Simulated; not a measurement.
# Geometry relaxation, with input and output: InAs

System: InAs (P6₃mc, 4 atoms in the cell).
Method: DFT r2SCAN, scalar-relativistic, plane waves, PAW, no spin polarisation.

The structure was made by swapping elements on the sites of another compound; it need not be a known phase. It belongs to a series of runs on one base structure; here: Al -> In, N -> As on all its sites, cell and atoms relaxed. Figures and captions count atoms from 1; the log counts them from 0 in places.

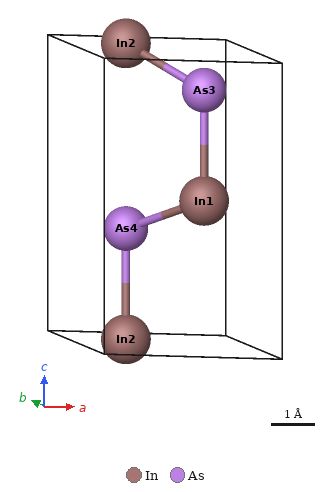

Fig. 1: The structure as given in the input (ball-and-stick view of the cell of the calculation, seen slightly off an axis; atoms are numbered from 1 in the order of the input). Near neighbours in the crystal (not all of them lie inside the picture): In has 4 As at 2.64 to 2.65 Å; As has 4 In at 2.64 to 2.65 Å.

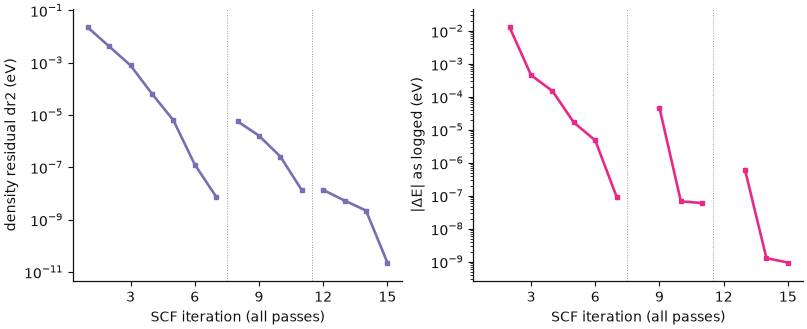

Fig. 2: Convergence of the self-consistent field: density residual dr2 and size of the energy change against the SCF iteration. The dotted lines part the SCF passes of the relaxation: geometry steps, rejected trials and re-solves on a re-selected basis. The passes take 7, 4 and 4 iterations.

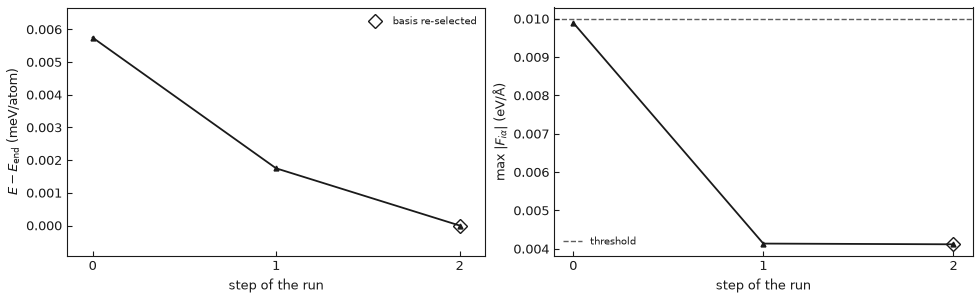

Fig. 3: Progress of the relaxation, step by step (the first geometry is step 0 here and step 1 in the log). The energy falls by next to nothing (0.0 meV per atom) in 1 geometry step. Largest force component: 0.0099 eV/Å at the start, 0.0041 eV/Å at the end. The pressure goes from 0.03 to −0.02 GPa. The atoms keep their places relative to the cell (all moves are under 0.005 Å). A last SCF at the same geometry on a re-selected plane-wave basis shifts the energy by next to nothing (0.0 meV per atom).

These pictures come from the run below.

### Input
```yaml
crystal:
  lattice:
    - [4.3108118031, 0.0, 0.0]
    - [-2.1554059015, 3.7332725324, 0.0]
    - [0.0, 0.0, 7.0796043987]
  atoms:
    - { symbol: In, position: [0.6666666667, 0.3333333333, 0.5028448588] }
    - { symbol: In, position: [0.3333333333, 0.6666666667, 1.0028448588] }
    - { symbol: As, position: [0.6666666667, 0.3333333333, 0.8771551412] }
    - { symbol: As, position: [0.3333333333, 0.6666666667, 0.3771551412] }
basis:
  ecutwfc: 500
kpoints:
  mp_grid: { grid: [12, 12, 6] }
hamiltonian:
  xc: r2scan
scf:
  occupations: { method: gaussian, width: 0.01 }
output:
  forces: true
  stress: true
  eigenvalues: true
relax:
  adjacent_minimum: "off"
  f_tol: 0.01
  max_steps: 60
  cell: { stress_tol: 0.1 }
```

Launch command:
```bash
dft run input.yaml --threads 1 --pin off --max-ram 2560MiB --backend cpu --events-out ev --progress --plain --runs-dir out
```

### Output
```
Engine: dft, x86_64-unknown-linux-gnu
Pseudopotentials: kind: paw
Pseudopotential: In, paw, valence charge 13, recommended cutoff 500 eV (meta_gga), In.paw
Pseudopotential: As, paw, valence charge 15, recommended cutoff 500 eV (meta_gga), As.paw
Functional definition: r2SCAN
  parameter k0 = 0.174
  parameter k1 = 0.065
  parameter a1 = 4.9479
  exchange = r2scan_x(k0 = k0, k1 = k1, a1 = a1)
  correlation = r2scan_c
Crystal: 4 atoms, lattice volume = 113.935 Å³
Basis set: ecut = 500 eV, 2875 PW (Γ), exchange–correlation on 128×128×216 points (64 copies of the dense FFT grid, shifted against one another)
Bands: 34, of which v1, the nominal top of the filled ones, is band 28 counted from 1 (27 counted from 0)
Symmetry: 12 space group operations
Space group: P63mc (ITA 186), of the structure as read, at distance tolerance 4.8e-5 Å
k-points: 76 of 864 (time reversal used)
Non-local potential: In, projectors of the file, l = 0: 2, l = 1: 2, l = 2: 2, l = 3: 2
Non-local potential: As, projectors of the file, l = 0: 2, l = 1: 2, l = 2: 3, l = 3: 1
PAW form: soft (Blöchl's): semilocal exchange-correlation on the pseudo side does not see the compensation charge
PAW frozen core: In, regenerated for the run's functional (the file was generated under x = pbe(κ = 0.804, μ = 0.2195149727645171), c = pbe(β = 0.06672455060314922))
PAW frozen core: As, regenerated for the run's functional (the file was generated under x = pbe(κ = 0.804, μ = 0.2195149727645171), c = pbe(β = 0.06672455060314922))
PAW one-centre angular grid: In, 590 points (default); XC on 289 of its mesh's 2783 points in the sphere
PAW one-centre angular grid: As, 590 points (default); XC on 160 Gauss nodes
Initial density: superposition of atomic densities (neutral atoms: chi_scale 0, normalization atom), corrected by the library's trained network
Initial wavefunctions: pseudopotential atomic-orbital guess
Functional: x = r2scan, c = r2scan; τ floored in thin density (d = 2e-4 eV/Å³)
SCF iter   1: F=—  HF=-20954.315740 eV  |F-HF|=—  |Δ(HF+E_count)|=         —  Δρ=5.93e-3  dr2=2.22e-2  dr2_τ=1.53e-2  ethr=1.77e-3  ⟨swp⟩=6.8  Hψ=11462  notcnv=0
preconditioner: auto → Resta (q_TF=auto, 2.424 Å⁻¹)  ε∞=3.0  [insulator: Δε(μ)=0.099 eV  Ē_g=14.643 eV  σ=0.010 eV  W_gap=1.00  n_scr=22 (ndim 8)  ℏωp=20.9 eV  f_vac=0.105  D(μ)=0.00/eV (n_scr^D=0)  ε∞_Penn≈3.0]
SCF iter   2: F=—  HF=-20954.328521 eV  |F-HF|=—  |Δ(HF+E_count)|=   1.28e-2  Δρ=2.44e-3  dr2=4.19e-3  dr2_τ=1.50e-4  ethr=3.96e-5  ⟨swp⟩=3.0  Hψ=5990  notcnv=0  defer=109
SCF iter   3: F=—  HF=-20954.328976 eV  |F-HF|=—  |Δ(HF+E_count)|=   4.55e-4  Δρ=8.52e-4  dr2=7.83e-4  dr2_τ=1.32e-5  ethr=7.47e-6  ⟨swp⟩=3.0  Hψ=4190  notcnv=0  defer=109
SCF iter   4: F=—  HF=-20954.329126 eV  |F-HF|=—  |Δ(HF+E_count)|=   1.50e-4  Δρ=2.20e-4  dr2=6.47e-5  dr2_τ=1.50e-6  ethr=1.40e-6  ⟨swp⟩=2.0  Hψ=4929  notcnv=0  defer=109
SCF iter   5: F=—  HF=-20954.329143 eV  |F-HF|=—  |Δ(HF+E_count)|=   1.67e-5  Δρ=6.53e-5  dr2=6.29e-6  dr2_τ=8.80e-8  ethr=1.16e-7  ⟨swp⟩=2.0  Hψ=4603  notcnv=0  defer=109
SCF iter   6: F=—  HF=-20954.329148 eV  |F-HF|=—  |Δ(HF+E_count)|=   4.76e-6  Δρ=1.03e-5  dr2=1.27e-7  dr2_τ=2.94e-9  ethr=1.12e-8  ⟨swp⟩=2.0  Hψ=3577  notcnv=0  defer=109
SCF iter   7: F=-20954.329148 eV  HF=-20954.329148 eV  |F-HF|=5.17e-9  |Δ(HF+E_count)|=   9.20e-8  Δρ=2.48e-6  dr2=7.48e-9  dr2_τ=2.06e-10  ethr=1.79e-10  ⟨swp⟩=8.9  Hψ=11044  notcnv=0
SCF 1 converged in 7 iterations: F = -20954.329148 eV  dr2 = 7.48e-9
  greatest PAW one-centre occupation: 0.999 electrons in one spin orbital (limit 2), on the As atom at site 2 (counted from 0), in its partial waves of l = 2
relax step   1: F+E_penalty+E_count = -20954.32914765 eV  Δ(F+E_penalty+E_count) = +0.000e0 eV  max|allowed force component| = 9.898e-3 eV/Å  Δτ_max = 0.0000 Å  P = +0.029 GPa  Ω = 113.935 Å³  (7 SCF iters, dr2 threshold 1.00e-7 eV, accepted)
Crystal: 4 atoms, lattice volume = 114.027 Å³
Initial density: handed on by an earlier stage of this run
Initial wavefunctions: those handed on with the density
iter 1 solved again at ethr=7.10e-9 eV; its pass at ethr=3.10e-3 eV (dr2=3.98e-6 eV) is discarded
SCF iter   1: F=—  HF=-20954.329117 eV  |F-HF|=—  |Δ(HF+E_count)|=         —  Δρ=6.60e-5  dr2=5.70e-6  dr2_τ=2.45e-5  ethr=7.10e-9  ⟨swp⟩=3.0  Hψ=14046  notcnv=0
preconditioner: auto → Resta (q_TF=auto, 2.423 Å⁻¹)  ε∞=3.0  [insulator: Δε(μ)=0.135 eV  Ē_g=14.576 eV  σ=0.010 eV  W_gap=1.00  n_scr=22 (ndim 8)  ℏωp=20.9 eV  f_vac=0.100  D(μ)=0.00/eV (n_scr^D=0)  ε∞_Penn≈3.0]
SCF iter   2: F=—  HF=-20954.329164 eV  |F-HF|=—  |Δ(HF+E_count)|=   4.65e-5  Δρ=3.50e-5  dr2=1.61e-6  dr2_τ=6.06e-8  ethr=7.10e-9  ⟨swp⟩=2.8  Hψ=4033  notcnv=0
SCF iter   3: F=—  HF=-20954.329164 eV  |F-HF|=—  |Δ(HF+E_count)|=   6.74e-8  Δρ=1.50e-5  dr2=2.57e-7  dr2_τ=5.88e-9  ethr=2.88e-9  ⟨swp⟩=2.0  Hψ=3135  notcnv=0
SCF iter   4: F=-20954.329164 eV  HF=-20954.329164 eV  |F-HF|=1.01e-8  |Δ(HF+E_count)|=   5.99e-8  Δρ=3.02e-6  dr2=1.34e-8  dr2_τ=6.12e-10  ethr=4.87e-11  ⟨swp⟩=3.0  Hψ=10214  notcnv=0
SCF 2 converged in 4 iterations: F = -20954.329164 eV  dr2 = 1.34e-8
  greatest PAW one-centre occupation: 0.999 electrons in one spin orbital (limit 2), on the As atom at site 3 (counted from 0), in its partial waves of l = 2
relax step   2: F+E_penalty+E_count = -20954.32916367 eV  Δ(F+E_penalty+E_count) = -1.602e-5 eV  max|allowed force component| = 4.137e-3 eV/Å  Δτ_max = 0.0003 Å  P = -0.017 GPa  Ω = 114.027 Å³  energy of the carried Pulay correction = -8.429e-6 eV  (4 SCF iters, dr2 threshold 2.73e-8 eV, accepted)
Initial wavefunctions: pseudopotential atomic-orbital guess (no wavefunctions were taken with the density)
iter 1 solved again at ethr=5.14e-8 eV; its pass at ethr=3.10e-3 eV (dr2=2.88e-5 eV) is discarded
SCF iter   1: F=—  HF=-20954.329171 eV  |F-HF|=—  |Δ(HF+E_count)|=         —  Δρ=3.10e-6  dr2=1.36e-8  dr2_τ=1.21e-9  ethr=5.14e-8  ⟨swp⟩=3.4  Hψ=17879  notcnv=0
preconditioner: auto → Resta (q_TF=auto, 2.423 Å⁻¹)  ε∞=3.0  [insulator: Δε(μ)=0.133 eV  Ē_g=14.576 eV  σ=0.010 eV  W_gap=1.00  n_scr=22 (ndim 8)  ℏωp=20.9 eV  f_vac=0.100  D(μ)=0.00/eV (n_scr^D=0)  ε∞_Penn≈3.0]
SCF iter   2: F=—  HF=-20954.329171 eV  |F-HF|=—  |Δ(HF+E_count)|=   5.98e-7  Δρ=1.92e-6  dr2=5.32e-9  dr2_τ=9.93e-11  ethr=2.42e-11  ⟨swp⟩=2.9  Hψ=5786  notcnv=0
SCF iter   3: F=—  HF=-20954.329171 eV  |F-HF|=—  |Δ(HF+E_count)|=   1.27e-9  Δρ=1.17e-6  dr2=2.22e-9  dr2_τ=2.35e-11  ethr=9.51e-12  ⟨swp⟩=1.0  Hψ=2584  notcnv=0
SCF iter   4: F=-20954.329171 eV  HF=-20954.329171 eV  |F-HF|=1.46e-11  |Δ(HF+E_count)|=  9.39e-10  Δρ=1.50e-7  dr2=2.28e-11  dr2_τ=3.52e-12  ethr=1.00e-12  ⟨swp⟩=3.0  Hψ=10098  notcnv=0
SCF 3 converged in 4 iterations: F = -20954.329171 eV  dr2 = 2.28e-11
relax step   3: F+E_penalty+E_count = -20954.32917149 eV  Δ(F+E_penalty+E_count) = -7.820e-6 eV  max|allowed force component| = 4.118e-3 eV/Å  Δτ_max = 0.0000 Å  P = -0.017 GPa  Ω = 114.027 Å³  stress off target by 4.91e-2 GPa  SCF on the basis re-selected at this cell (its energy is not comparable with the rows above)  (4 SCF iters)
basis re-selected at this cell: Δ(F+E_penalty+E_count) = -7.820e-6 eV, ΔP = +0.000 GPa vs the last step (what re-selecting the basis moved, of the pressure what is left beyond the Pulay correction that the steps carried, after the strain that the cell walked since its last selection, with what the two solves' SCF thresholds leave and, on support functions, any second-order correction that the steps lacked; it is no measure of the basis error at this ecutwfc). This SCF's stress stands 4.91e-2 GPa from its target on what of the cell is left free (relax.cell.stress_tol is 1.00e-1 GPa) and its largest allowed force component is 4.12e-3 eV/Å (relax.f_tol is 1.00e-2 eV/Å): within both
SCF converged after 4 iterations
Free energy (F): -20954.329171 eV
Harris-Foulkes:  -20954.329171 eV  (|F-HF|=1.46e-11)
Internal energy: -20954.329171 eV  (E = F + TS)
E sigma→0 (E₀):  -20954.329171 eV
Fermi energy:    7.324345 eV
--- Per-component energies (eV) ---
  E_band       = -680.312829
  E_kinetic    = 691.997495
  E_local      = -6653.491995  (includes V_loc(G=0)·N_el)
  E_nonlocal   = -603.999614
  E_hartree    = 3215.581827
  E_xc         = -549.360051
  E_vxc        = -380.800516  (∫ρ·V_xc dr)
  E_paw        = -12066.266737  (= ΣΔE_a)
  E_vpaw       = -188.675987  (= ΣTr[D̂ρ^β])
  E_aug_tail   = 0.000001  (compensation charges beyond the density's cutoff)
  E_vtau       = 23.494071  (kinetic-family band-sum trace: ∫τ·v_τ [+ j·A + Jᵃ·Aᵃ] dr)
  E_ewald      = -4987.806374
  E_core_change = -0.983724  (= ΣΔE_core)
  E_smearing   = -0.000000  (= −TS)
  E_closure    = 0.000000  (closes the sum)
  Σ components = -20954.329171   (vs F -20954.329171, Δ=0.00e0)
--- Forces (eV/Å), atoms counted from 1 ---
  atom   1  In     0.00000000    -0.00000000     0.00411856
  atom   2  In    -0.00000000     0.00000000     0.00411856
  atom   3  As     0.00000000    -0.00000000    -0.00411791
  atom   4  As     0.00000000     0.00000000    -0.00411791
  max |Σ_I F_I| component: 1.30e-6 eV/Å
--- Stress (GPa, compression-positive) ---
       -0.000976       0.000000       0.000000
        0.000000      -0.000976       0.000000
        0.000000       0.000000      -0.049105
  P = ⅓ Tr σ = -0.0170 GPa (-0.170 kbar)
--- Band table (eV; the first three rows and the last of 76) ---
  k-point 0: bands = ["-28.3423", "-28.3422", "-28.3402", "-28.3402", "-28.3402", "-28.3402", "-28.3316", "-28.3316", "-28.3313", "-28.3313", "-7.7482", "-7.6308", "-7.6266", "-7.6266", "-7.6066", "-7.6066", "-7.5169", "-7.5169", "-7.4960", "-7.4960", "-4.8919", "-3.4497", "1.4860", "6.2253", "6.2253", "7.1299", "7.2574", "7.2574", "7.3908", "8.2907", "11.3596", "11.3596", "11.6616", "12.9499"]
  k-point 1: bands = ["-28.3423", "-28.3422", "-28.3402", "-28.3402", "-28.3402", "-28.3402", "-28.3316", "-28.3316", "-28.3313", "-28.3313", "-7.7408", "-7.6392", "-7.6255", "-7.6255", "-7.6081", "-7.6081", "-7.5153", "-7.5153", "-7.4971", "-7.4971", "-4.8204", "-3.5897", "1.7637", "5.9983", "6.2828", "6.2828", "7.1721", "7.1721", "8.3609", "8.3628", "11.4402", "11.4402", "11.5451", "12.7884"]
  k-point 2: bands = ["-28.3423", "-28.3423", "-28.3402", "-28.3402", "-28.3402", "-28.3402", "-28.3315", "-28.3315", "-28.3314", "-28.3314", "-7.7202", "-7.6617", "-7.6223", "-7.6223", "-7.6123", "-7.6123", "-7.5110", "-7.5110", "-7.5005", "-7.5005", "-4.6137", "-3.9219", "2.5028", "4.7328", "6.4462", "6.4462", "6.9547", "6.9547", "8.5669", "8.9255", "11.6682", "11.6682", "11.7284", "12.4180"]
  k-point 75: bands = ["-28.3420", "-28.3420", "-28.3402", "-28.3402", "-28.3402", "-28.3402", "-28.3313", "-28.3313", "-28.3313", "-28.3313", "-7.7752", "-7.7752", "-7.5813", "-7.5813", "-7.5780", "-7.5780", "-7.5101", "-7.5101", "-7.5087", "-7.5087", "-3.0162", "-3.0162", "1.5132", "1.5132", "4.0778", "4.0778", "5.7824", "5.7824", "9.7175", "9.7175", "12.1401", "12.1401", "13.1629", "13.1629"]
--- Relaxed structure (2 steps of the walk, 2 accepted, 1 SCFs on fresh bases) ---
  F+E_penalty+E_count = -20954.32917149 eV   max|allowed force component| = 4.118e-3 eV/Å   (the final SCF, on the basis selected at the relaxed cell)
  cell:  # Å, volume = 114.0274 Å³
    - [4.3103671792008065, -2.8864639485913473e-11, -1.4271371780150202e-35]
    - [-2.155183589575406, 3.7328874768410025, 5.657316792251778e-35]
    - [-4.6875470812768994e-35, 4.6875470812768994e-35, 7.086795141148859]
  atoms:
    - { symbol: In, position: [0.6666666666666666, 0.3333333333333333, 0.5027964289022556] }
    - { symbol: In, position: [0.3333333333333333, 0.6666666666666666, 1.0027964289022557] }
    - { symbol: As, position: [0.6666666666666666, 0.3333333333333333, 0.8772035710977442] }
    - { symbol: As, position: [0.3333333333333333, 0.6666666666666666, 0.37720357109774416] }
```

### Trajectory as extended XYZ (Å, eV, eV/Å), 3 frames, from step=1 to step=3
```
4
Lattice="4.3108 0.0000 0.0000 -2.1554 3.7333 0.0000 0.0000 0.0000 7.0796" Properties=species:S:1:pos:R:3:forces:R:3 step=1 energy=-20954.32915 pressure_GPa=0.03
In    2.1554    1.2444    3.5599    0.0000   0.0000  -0.0099
In    0.0000    2.4888    7.0997    0.0000   0.0000  -0.0099
As    2.1554    1.2444    6.2099    0.0000   0.0000   0.0099
As    0.0000    2.4888    2.6701    0.0000   0.0000   0.0099
4
Lattice="4.3104 0.0000 0.0000 -2.1552 3.7329 0.0000 0.0000 0.0000 7.0868" Properties=species:S:1:pos:R:3:forces:R:3 step=2 energy=-20954.32916 pressure_GPa=-0.02
In    2.1552    1.2443    3.5632    0.0000   0.0000   0.0041
In    0.0000    2.4886    7.1066    0.0000   0.0000   0.0041
As    2.1552    1.2443    6.2166    0.0000   0.0000  -0.0041
As    0.0000    2.4886    2.6732    0.0000   0.0000  -0.0041
4
Lattice="4.3104 0.0000 0.0000 -2.1552 3.7329 0.0000 0.0000 0.0000 7.0868" Properties=species:S:1:pos:R:3:forces:R:3 step=3 energy=-20954.32917 pressure_GPa=-0.02
In    2.1552    1.2443    3.5632    0.0000   0.0000   0.0041
In    0.0000    2.4886    7.1066    0.0000   0.0000   0.0041
As    2.1552    1.2443    6.2166    0.0000   0.0000  -0.0041
As    0.0000    2.4886    2.6732    0.0000   0.0000  -0.0041
```

### Key numbers

```json
{"quantity": "outcome", "value": "converged"}
{"quantity": "space group (tolerance 0.01 Å)", "value": "P6₃mc (186)"}
{"quantity": "electrons treated", "value": "56"}
{"quantity": "free energy", "value": "−20954.3292 eV"}
{"quantity": "Fermi energy", "value": "7.324 eV"}
{"quantity": "gap on the k-point mesh", "value": "0.13 eV"}
{"quantity": "pressure", "value": "−0.02 GPa"}
{"quantity": "final volume", "value": "114.03 Å³"}
{"quantity": "largest force (length of the vector) at the end", "value": "0.004 eV/Å"}
{"quantity": "final cell", "value": "a = 4.310 Å, b = 4.310 Å, c = 7.087 Å, α = 90.00°, β = 90.00°, γ = 120.00°"}
{"quantity": "hardware", "value": "1 thread of Intel Xeon (Sapphire Rapids), 32 GiB of memory available, shared host"}
{"quantity": "wall time", "value": "99 s"}
{"quantity": "peak memory", "value": "0.78 GiB"}
```
